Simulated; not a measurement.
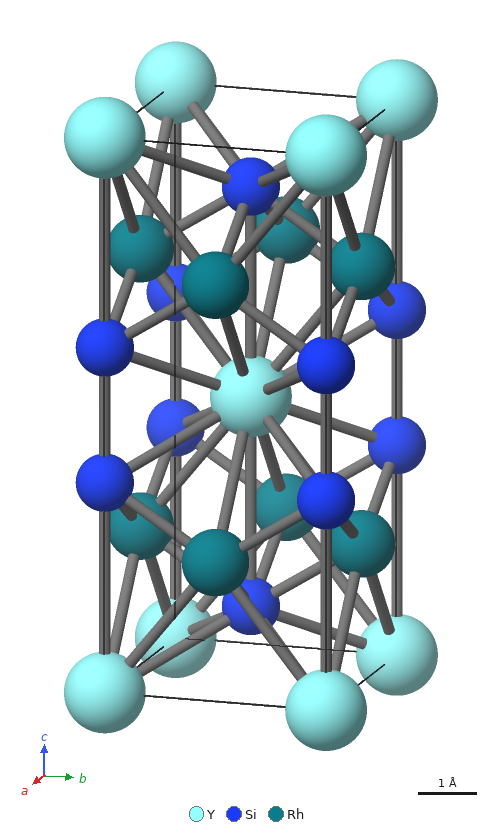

This ball-and-stick model is shown slightly off an axis. The parallelepiped is the conventional unit cell. Cell: a = 4.06 Å, b = 4.06 Å, c = 10.00 Å, α = 90.00°, β = 90.00°, γ = 90.00°.

The structure was taken from a structure as deposited in the Crystallography Open Database. Earlier steps of the study may have refined or changed the cell and positions. A calculation with the program used it as input.

> Describe the crystal.

The stoichiometry is YSi2Rh2. The atoms follow space group I4/mmm (No. 139); the Bravais lattice is body-centred tetragonal. In terms of structure types, this is ThCr₂Si₂ type. Cell content 2 Y, 4 Si, 4 Rh; Z = 2. Y is linked to ten Si and eight Rh (about 3.1 to 3.8 Å to Si, 3.2 Å to Rh). The coordination shell of Si holds five Y, four Rh and one Si (about 3.1 to 3.8 Å to Y, 2.4 Å to Rh, 2.4 Å to Si). Some metal-metal contacts may not be counted. The bonds build a three-dimensional framework.

Setup: unnamed code, DFT r2SCAN, scalar-relativistic, plane waves, PAW; a basis cut at 500 eV, k-points about 0.18 Å⁻¹ apart, Gaussian smearing of 0.1 eV, no spin polarisation.

> Metal or not?

No gap: in this calculation bands cross the Fermi level.

> List the Bader charges.

Y +1.78 e; Si +0.16 e; Rh -1.05 e.

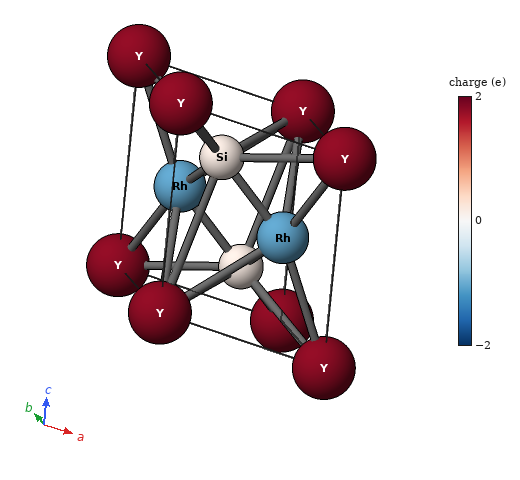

The atoms coloured by those charges. The run's cell of 5 atoms is drawn in a reduced setting, so axes and origin can differ from the first picture.

> Is the structure relaxed at this level of theory?

No. The largest force is 0.24 eV/Å, on Si. The pressure is -2.5 GPa, so the cell would contract.

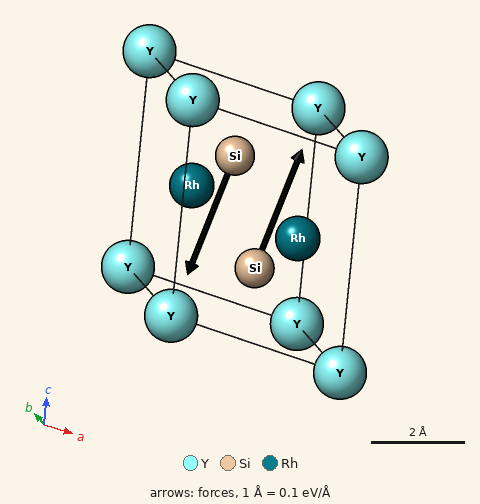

The forces as arrows. The run's cell of 5 atoms is drawn in a reduced setting, so axes and origin can differ from the first picture.

Cost: the r2SCAN single point behind this (5 atoms in its input) needed 4.1 min of wall time on one thread of Arm Neoverse V1. The command was `dft run input.yaml --threads 1 --pin off --max-ram 2560MiB --backend cpu --events-out ev --progress --plain --runs-dir out`. The host was shared with other jobs. The program was a development build.
